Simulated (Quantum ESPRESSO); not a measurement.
**Run report: LiBe, geometry relaxation (part 2 of 2)**

Continued. System: LiBe (P1, 2 atoms in the cell). Method: Kohn-Sham DFT of a periodic cell, LDA, unnamed-code NC SR PBE, no spin polarisation (Quantum ESPRESSO 7.5); cutoff 1795.95 eV, 6×6×7 k-mesh, Gaussian smearing of 0.136 eV. The structure derives from a Materials Project entry.

Geometry of the input (Å; fractional positions):
```
2.8854  -0.3223  0.1372
-0.3223  2.8611  -0.0201
0.1372  -0.0201  2.5835
Li 0.9943  0.0001  0.9952
Be 0.5057  0.4999  0.5048
```

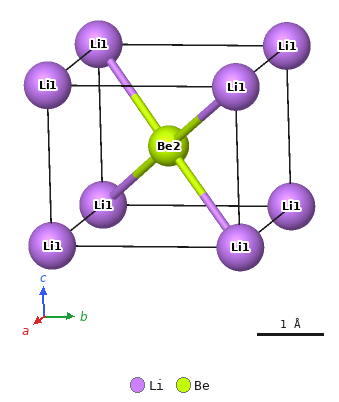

Figure 1. The geometry at step 5 of the log (ball-and-stick view of the cell of the calculation, seen slightly off an axis; atoms are numbered from 1 in the order of the input).

**The program's output, continued**
```
     total energy              =     -42.71541051 Ry
     estimated scf accuracy    <       0.00000001 Ry

     iteration #  4     ecut=   132.00 Ry     beta= 0.50
     Davidson diagonalization with overlap
     ethr =  1.52E-10,  avg # of iterations =  1.0

     total energy              =     -42.71541051 Ry
     estimated scf accuracy    <          8.0E-11 Ry

     iteration #  5     ecut=   132.00 Ry     beta= 0.50
     Davidson diagonalization with overlap
     ethr =  1.15E-12,  avg # of iterations =  1.3

     End of self-consistent calculation

     Number of k-points >= 100: set verbosity='high' to print the bands.

     the Fermi energy is     4.1048 ev

!    total energy              =     -42.71541051 Ry
     estimated scf accuracy    <          2.7E-12 Ry
     smearing contrib. (-TS)   =      -0.00044219 Ry
     internal energy E=F+TS    =     -42.71496832 Ry

     The total energy is F=E-TS. E is the sum of the following terms:
     one-electron contribution =     -25.96358339 Ry
     hartree contribution      =       8.66814631 Ry
     xc contribution           =      -8.25527005 Ry
     ewald contribution        =     -17.16426119 Ry

     convergence has been achieved in   5 iterations

     Forces acting on atoms (cartesian axes, Ry/au):

     atom    1 type  1   force =     0.00010871   -0.00138832    0.00035877
     atom    2 type  2   force =    -0.00010871    0.00138832   -0.00035877

     Total force =     0.002034     Total SCF correction =     0.000002
     Energy error            =      1.7E-05 Ry
     Gradient error          =      1.4E-03 Ry/Bohr

     number of scf cycles    =   5
     number of bfgs steps    =   4

     energy             old  =     -42.7153936422 Ry
     energy             new  =     -42.7154105057 Ry

     CASE: energy            _new < energy            _old

     new trust radius        =       0.0026698010 bohr
     new conv_thr            =            6.7E-12 Ry

ATOMIC_POSITIONS (crystal)
Li               0.9987627326        0.0019248658        0.9999484117
Be               0.5012372674        0.4980751342        0.5000515883

     NEW-OLD atomic charge density approx. for the potential

     Self-consistent Calculation

     iteration #  1     ecut=   132.00 Ry     beta= 0.50
     Davidson diagonalization with overlap
     ethr =  1.00E-06,  avg # of iterations =  3.0

     Threshold (ethr) on eigenvalues was too large:
     Diagonalizing with lowered threshold

     Davidson diagonalization with overlap
     ethr =  2.84E-09,  avg # of iterations =  2.1

     total energy              =     -42.71541474 Ry
     estimated scf accuracy    <       0.00000019 Ry

     iteration #  2     ecut=   132.00 Ry     beta= 0.50
     Davidson diagonalization with overlap
     ethr =  2.75E-09,  avg # of iterations =  1.0

     total energy              =     -42.71541474 Ry
     estimated scf accuracy    <       0.00000004 Ry

     iteration #  3     ecut=   132.00 Ry     beta= 0.50
     Davidson diagonalization with overlap
     ethr =  5.01E-10,  avg # of iterations =  1.0

     total energy              =     -42.71541474 Ry
     estimated scf accuracy    <          4.1E-10 Ry

     iteration #  4     ecut=   132.00 Ry     beta= 0.50
     Davidson diagonalization with overlap
     ethr =  5.85E-12,  avg # of iterations =  1.0

     End of self-consistent calculation

     Number of k-points >= 100: set verbosity='high' to print the bands.

     the Fermi energy is     4.1048 ev

!    total energy              =     -42.71541474 Ry
     estimated scf accuracy    <          3.4E-12 Ry
     smearing contrib. (-TS)   =      -0.00044216 Ry
     internal energy E=F+TS    =     -42.71497258 Ry

     The total energy is F=E-TS. E is the sum of the following terms:
     one-electron contribution =     -25.96351548 Ry
     hartree contribution      =       8.66810976 Ry
     xc contribution           =      -8.25526669 Ry
     ewald contribution        =     -17.16430017 Ry

     convergence has been achieved in   4 iterations

     Forces acting on atoms (cartesian axes, Ry/au):

     atom    1 type  1   force =     0.00007712   -0.00126653    0.00001683
     atom    2 type  2   force =    -0.00007712    0.00126653   -0.00001683

     Total force =     0.001795     Total SCF correction =     0.000004
     Energy error            =      4.2E-06 Ry
     Gradient error          =      1.3E-03 Ry/Bohr

     number of scf cycles    =   6
     number of bfgs steps    =   5

     energy             old  =     -42.7154105057 Ry
     energy             new  =     -42.7154147383 Ry

     CASE: energy            _new < energy            _old

     new trust radius        =       0.0029367811 bohr
     new conv_thr            =            4.0E-12 Ry

ATOMIC_POSITIONS (crystal)
Li               0.9989459266        0.0015322388        1.0002162823
Be               0.5010540734        0.4984677612        0.4997837177

     NEW-OLD atomic charge density approx. for the potential

     Self-consistent Calculation

     iteration #  1     ecut=   132.00 Ry     beta= 0.50
     Davidson diagonalization with overlap
     ethr =  1.00E-06,  avg # of iterations =  3.0

     Threshold (ethr) on eigenvalues was too large:
     Diagonalizing with lowered threshold

     Davidson diagonalization with overlap
     ethr =  4.09E-09,  avg # of iterations =  2.0

     total energy              =     -42.71541967 Ry
     estimated scf accuracy    <       0.00000028 Ry

     iteration #  2     ecut=   132.00 Ry     beta= 0.50
     Davidson diagonalization with overlap
     ethr =  3.98E-09,  avg # of iterations =  1.0

     total energy              =     -42.71541967 Ry
     estimated scf accuracy    <       0.00000005 Ry

     iteration #  3     ecut=   132.00 Ry     beta= 0.50
     Davidson diagonalization with overlap
     ethr =  6.57E-10,  avg # of iterations =  1.0

     total energy              =     -42.71541967 Ry
     estimated scf accuracy    <          7.9E-10 Ry

     iteration #  4     ecut=   132.00 Ry     beta= 0.50
     Davidson diagonalization with overlap
     ethr =  1.12E-11,  avg # of iterations =  1.0

     total energy              =     -42.71541967 Ry
     estimated scf accuracy    <          8.7E-12 Ry

     iteration #  5     ecut=   132.00 Ry     beta= 0.50
     Davidson diagonalization with overlap
     ethr =  1.24E-13,  avg # of iterations =  1.5

     End of self-consistent calculation

     Number of k-points >= 100: set verbosity='high' to print the bands.

     the Fermi energy is     4.1048 ev

!    total energy              =     -42.71541967 Ry
     estimated scf accuracy    <          3.6E-13 Ry
     smearing contrib. (-TS)   =      -0.00044212 Ry
     internal energy E=F+TS    =     -42.71497754 Ry

     The total energy is F=E-TS. E is the sum of the following terms:
     one-electron contribution =     -25.96343807 Ry
     hartree contribution      =       8.66806819 Ry
     xc contribution           =      -8.25526312 Ry
     ewald contribution        =     -17.16434455 Ry

     convergence has been achieved in   5 iterations

     Forces acting on atoms (cartesian axes, Ry/au):

     atom    1 type  1   force =     0.00017908   -0.00094513   -0.00026405
     atom    2 type  2   force =    -0.00017908    0.00094513    0.00026405

     Total force =     0.001411     Total SCF correction =     0.000001
     Energy error            =      4.9E-06 Ry
     Gradient error          =      9.5E-04 Ry/Bohr

     number of scf cycles    =   7
     number of bfgs steps    =   6

     energy             old  =     -42.7154147383 Ry
     energy             new  =     -42.7154196680 Ry

     CASE: energy            _new < energy            _old

     new trust radius        =       0.0044051717 bohr
     new conv_thr            =            4.0E-12 Ry

ATOMIC_POSITIONS (crystal)
Li               0.9992034440        0.0008595282        1.0004431242
Be               0.5007965560        0.4991404718        0.4995568758

     NEW-OLD atomic charge density approx. for the potential

     Self-consistent Calculation

     iteration #  1     ecut=   132.00 Ry     beta= 0.50
     Davidson diagonalization with overlap
     ethr =  1.00E-06,  avg # of iterations =  3.0

     Threshold (ethr) on eigenvalues was too large:
     Diagonalizing with lowered threshold

     Davidson diagonalization with overlap
     ethr =  9.89E-09,  avg # of iterations =  1.1

     total energy              =     -42.71542480 Ry
     estimated scf accuracy    <       0.00000070 Ry

     iteration #  2     ecut=   132.00 Ry     beta= 0.50
     Davidson diagonalization with overlap
     ethr =  9.94E-09,  avg # of iterations =  1.0

     total energy              =     -42.71542479 Ry
     estimated scf accuracy    <       0.00000011 Ry

     iteration #  3     ecut=   132.00 Ry     beta= 0.50
     Davidson diagonalization with overlap
     ethr =  1.55E-09,  avg # of iterations =  1.0

     total energy              =     -42.71542479 Ry
     estimated scf accuracy    <          2.1E-09 Ry

     iteration #  4     ecut=   132.00 Ry     beta= 0.50
     Davidson diagonalization with overlap
     ethr =  3.06E-11,  avg # of iterations =  1.0

     total energy              =     -42.71542479 Ry
     estimated scf accuracy    <          2.4E-11 Ry

     iteration #  5     ecut=   132.00 Ry     beta= 0.50
     Davidson diagonalization with overlap
     ethr =  3.39E-13,  avg # of iterations =  1.4

     End of self-consistent calculation

     Number of k-points >= 100: set verbosity='high' to print the bands.

     the Fermi energy is     4.1049 ev

!    total energy              =     -42.71542479 Ry
     estimated scf accuracy    <          9.9E-13 Ry
     smearing contrib. (-TS)   =      -0.00044208 Ry
     internal energy E=F+TS    =     -42.71498271 Ry

     The total energy is F=E-TS. E is the sum of the following terms:
     one-electron contribution =     -25.96335307 Ry
     hartree contribution      =       8.66802188 Ry
     xc contribution           =      -8.25525912 Ry
     ewald contribution        =     -17.16439240 Ry

     convergence has been achieved in   5 iterations

     Forces acting on atoms (cartesian axes, Ry/au):

     atom    1 type  1   force =     0.00036449   -0.00038120   -0.00051845
     atom    2 type  2   force =    -0.00036449    0.00038120    0.00051845

     Total force =     0.001046     Total SCF correction =     0.000002
     Energy error            =      5.1E-06 Ry
     Gradient error          =      5.2E-04 Ry/Bohr

     number of scf cycles    =   8
     number of bfgs steps    =   7

     energy             old  =     -42.7154196680 Ry
     energy             new  =     -42.7154247934 Ry

     CASE: energy            _new < energy            _old

     new trust radius        =       0.0036376453 bohr
     new conv_thr            =            4.0E-12 Ry

ATOMIC_POSITIONS (crystal)
Li               0.9994593316        0.0002979634        1.0004512125
Be               0.5005406684        0.4997020366        0.4995487875

     NEW-OLD atomic charge density approx. for the potential

     Self-consistent Calculation

     iteration #  1     ecut=   132.00 Ry     beta= 0.50
     Davidson diagonalization with overlap
     ethr =  1.00E-06,  avg # of iterations =  3.0

     Threshold (ethr) on eigenvalues was too large:
     Diagonalizing with lowered threshold

     Davidson diagonalization with overlap
     ethr =  6.86E-09,  avg # of iterations =  1.4

     total energy              =     -42.71542730 Ry
     estimated scf accuracy    <       0.00000048 Ry

     iteration #  2     ecut=   132.00 Ry     beta= 0.50
     Davidson diagonalization with overlap
     ethr =  6.86E-09,  avg # of iterations =  1.0

     total energy              =     -42.71542729 Ry
     estimated scf accuracy    <       0.00000008 Ry

     iteration #  3     ecut=   132.00 Ry     beta= 0.50
     Davidson diagonalization with overlap
     ethr =  1.07E-09,  avg # of iterations =  1.0

     total energy              =     -42.71542730 Ry
     estimated scf accuracy    <          1.4E-09 Ry

     iteration #  4     ecut=   132.00 Ry     beta= 0.50
     Davidson diagonalization with overlap
     ethr =  2.01E-11,  avg # of iterations =  1.0

     total energy              =     -42.71542730 Ry
     estimated scf accuracy    <          1.5E-11 Ry

     iteration #  5     ecut=   132.00 Ry     beta= 0.50
     Davidson diagonalization with overlap
     ethr =  2.16E-13,  avg # of iterations =  1.5

     End of self-consistent calculation

     Number of k-points >= 100: set verbosity='high' to print the bands.

     the Fermi energy is     4.1049 ev

!    total energy              =     -42.71542730 Ry
     estimated scf accuracy    <          6.6E-13 Ry
     smearing contrib. (-TS)   =      -0.00044206 Ry
     internal energy E=F+TS    =     -42.71498524 Ry

     The total energy is F=E-TS. E is the sum of the following terms:
     one-electron contribution =     -25.96331363 Ry
     hartree contribution      =       8.66800006 Ry
     xc contribution           =      -8.25525736 Ry
     ewald contribution        =     -17.16441431 Ry

     convergence has been achieved in   5 iterations

     Forces acting on atoms (cartesian axes, Ry/au):

     atom    1 type  1   force =     0.00044501    0.00004907   -0.00053669
     atom    2 type  2   force =    -0.00044501   -0.00004907    0.00053669

     Total force =     0.000988     Total SCF correction =     0.000002
     Energy error            =      2.5E-06 Ry
     Gradient error          =      5.4E-04 Ry/Bohr

     number of scf cycles    =   9
     number of bfgs steps    =   8

     energy             old  =     -42.7154247934 Ry
     energy             new  =     -42.7154272960 Ry

     CASE: energy            _new < energy            _old

     new trust radius        =       0.0020792037 bohr
     new conv_thr            =            4.0E-12 Ry

ATOMIC_POSITIONS (crystal)
Li               0.9996685333        0.0000360580        1.0003158169
Be               0.5003314667        0.4999639420        0.4996841831

     NEW-OLD atomic charge density approx. for the potential

     Self-consistent Calculation

     iteration #  1     ecut=   132.00 Ry     beta= 0.50
     Davidson diagonalization with overlap
     ethr =  1.00E-06,  avg # of iterations =  3.0

     Threshold (ethr) on eigenvalues was too large:
     Diagonalizing with lowered threshold

     Davidson diagonalization with overlap
     ethr =  2.05E-09,  avg # of iterations =  2.1

     total energy              =     -42.71542858 Ry
     estimated scf accuracy    <       0.00000014 Ry

     iteration #  2     ecut=   132.00 Ry     beta= 0.50
     Davidson diagonalization with overlap
     ethr =  2.06E-09,  avg # of iterations =  1.0

     total energy              =     -42.71542858 Ry
     estimated scf accuracy    <       0.00000002 Ry

     iteration #  3     ecut=   132.00 Ry     beta= 0.50
     Davidson diagonalization with overlap
     ethr =  3.41E-10,  avg # of iterations =  1.0

     total energy              =     -42.71542858 Ry
     estimated scf accuracy    <          3.7E-10 Ry

     iteration #  4     ecut=   132.00 Ry     beta= 0.50
     Davidson diagonalization with overlap
     ethr =  5.23E-12,  avg # of iterations =  1.0

     End of self-consistent calculation

     Number of k-points >= 100: set verbosity='high' to print the bands.

     the Fermi energy is     4.1049 ev

!    total energy              =     -42.71542858 Ry
     estimated scf accuracy    <          2.4E-12 Ry
     smearing contrib. (-TS)   =      -0.00044205 Ry
     internal energy E=F+TS    =     -42.71498653 Ry

     The total energy is F=E-TS. E is the sum of the following terms:
     one-electron contribution =     -25.96329826 Ry
     hartree contribution      =       8.66799207 Ry
     xc contribution           =      -8.25525676 Ry
     ewald contribution        =     -17.16442358 Ry

     convergence has been achieved in   4 iterations

     Forces acting on atoms (cartesian axes, Ry/au):

     atom    1 type  1   force =     0.00036650    0.00018559   -0.00038488
     atom    2 type  2   force =    -0.00036650   -0.00018559    0.00038488

     Total force =     0.000796     Total SCF correction =     0.000003
     Energy error            =      1.3E-06 Ry
     Gradient error          =      3.8E-04 Ry/Bohr

     bfgs converged in  10 scf cycles and   9 bfgs steps
     (criteria: energy <  1.0E-05 Ry, force <  4.0E-04 Ry/Bohr)

     End of BFGS Geometry Optimization

     Final energy             =     -42.7154285803 Ry

     File ./tmp/pwscf.bfgs deleted, as requested
Begin final coordinates

ATOMIC_POSITIONS (crystal)
Li               0.9996685333        0.0000360580        1.0003158169
Be               0.5003314667        0.4999639420        0.4996841831
End final coordinates

=------------------------------------------------------------------------------=
   JOB DONE.
=------------------------------------------------------------------------------=
```

**Trajectory as extended XYZ (Å, eV, eV/Å), 10 frames, from step=0 to step=9**
```
2
Lattice="2.8854 -0.3223 0.1372 -0.3223 2.8611 -0.0201 0.1372 -0.0201 2.5835" Properties=species:S:1:pos:R:3:forces:R:3 step=0 energy=-581.16982
Li    3.0054   -0.3401    2.7075    0.1198   0.0715   0.0994
Be    1.3672    1.2571    1.3636   -0.1198  -0.0715  -0.0994
2
Lattice="2.8854 -0.3223 0.1372 -0.3223 2.8611 -0.0201 0.1372 -0.0201 2.5835" Properties=species:S:1:pos:R:3:forces:R:3 step=1 energy=-581.17089
Li    3.0079   -0.3386    2.7095    0.0913   0.0433   0.0856
Be    1.3648    1.2556    1.3615   -0.0913  -0.0433  -0.0856
2
Lattice="2.8854 -0.3223 0.1372 -0.3223 2.8611 -0.0201 0.1372 -0.0201 2.5835" Properties=species:S:1:pos:R:3:forces:R:3 step=2 energy=-581.17177
Li    3.0106   -0.3374    2.7120    0.0632   0.0163   0.0676
Be    1.3621    1.2543    1.3590   -0.0632  -0.0163  -0.0676
2
Lattice="2.8854 -0.3223 0.1372 -0.3223 2.8611 -0.0201 0.1372 -0.0201 2.5835" Properties=species:S:1:pos:R:3:forces:R:3 step=3 energy=-581.17254
Li    3.0145   -0.3360    2.7160    0.0257  -0.0179   0.0367
Be    1.3581    1.2530    1.3550   -0.0257   0.0179  -0.0367
2
Lattice="2.8854 -0.3223 0.1372 -0.3223 2.8611 -0.0201 0.1372 -0.0201 2.5835" Properties=species:S:1:pos:R:3:forces:R:3 step=4 energy=-581.17277
Li    3.0176   -0.3358    2.7194    0.0028  -0.0357   0.0092
Be    1.3551    1.2527    1.3516   -0.0028   0.0357  -0.0092
2
Lattice="2.8854 -0.3223 0.1372 -0.3223 2.8611 -0.0201 0.1372 -0.0201 2.5835" Properties=species:S:1:pos:R:3:forces:R:3 step=5 energy=-581.17282
Li    3.0183   -0.3365    2.7204    0.0020  -0.0326   0.0004
Be    1.3543    1.2534    1.3507   -0.0020   0.0326  -0.0004
2
Lattice="2.8854 -0.3223 0.1372 -0.3223 2.8611 -0.0201 0.1372 -0.0201 2.5835" Properties=species:S:1:pos:R:3:forces:R:3 step=6 energy=-581.17289
Li    3.0190   -0.3377    2.7211    0.0046  -0.0243  -0.0068
Be    1.3536    1.2546    1.3499   -0.0046   0.0243   0.0068
2
Lattice="2.8854 -0.3223 0.1372 -0.3223 2.8611 -0.0201 0.1372 -0.0201 2.5835" Properties=species:S:1:pos:R:3:forces:R:3 step=7 energy=-581.17296
Li    3.0200   -0.3397    2.7217    0.0094  -0.0098  -0.0133
Be    1.3526    1.2566    1.3493   -0.0094   0.0098   0.0133
2
Lattice="2.8854 -0.3223 0.1372 -0.3223 2.8611 -0.0201 0.1372 -0.0201 2.5835" Properties=species:S:1:pos:R:3:forces:R:3 step=8 energy=-581.17300
Li    3.0210   -0.3414    2.7218    0.0114   0.0013  -0.0138
Be    1.3517    1.2583    1.3492   -0.0114  -0.0013   0.0138
2
Lattice="2.8854 -0.3223 0.1372 -0.3223 2.8611 -0.0201 0.1372 -0.0201 2.5835" Properties=species:S:1:pos:R:3:forces:R:3 step=9 energy=-581.17301
Li    3.0216   -0.3422    2.7215    0.0094   0.0048  -0.0099
Be    1.3510    1.2591    1.3495   -0.0094  -0.0048   0.0099
```

**Results in brief**

- outcome: converged
- space group (tolerance 0.01 Å): P1 (1) → P-1 (2)
- electrons treated: 7
- free energy: −581.1730 eV
- Fermi energy: 4.105 eV
- gap on the k-point mesh: none (metallic)
- final volume: 21.01 Å³
- largest force (length of the vector) at the end: 0.014 eV/Å
- final cell: a = 2.907 Å, b = 2.879 Å, c = 2.587 Å, α = 91.18°, β = 84.23°, γ = 102.81°
- hardware: 1 thread of Intel Xeon (Granite Rapids), 16 GiB of memory available, shared host
- wall time: 2 min
- peak memory: 0.11 GiB

**Remarks**

Further notes kept with the run: potentials made for another functional. Points of doubt noted for this run: coarse mesh; potentials made for another functional.
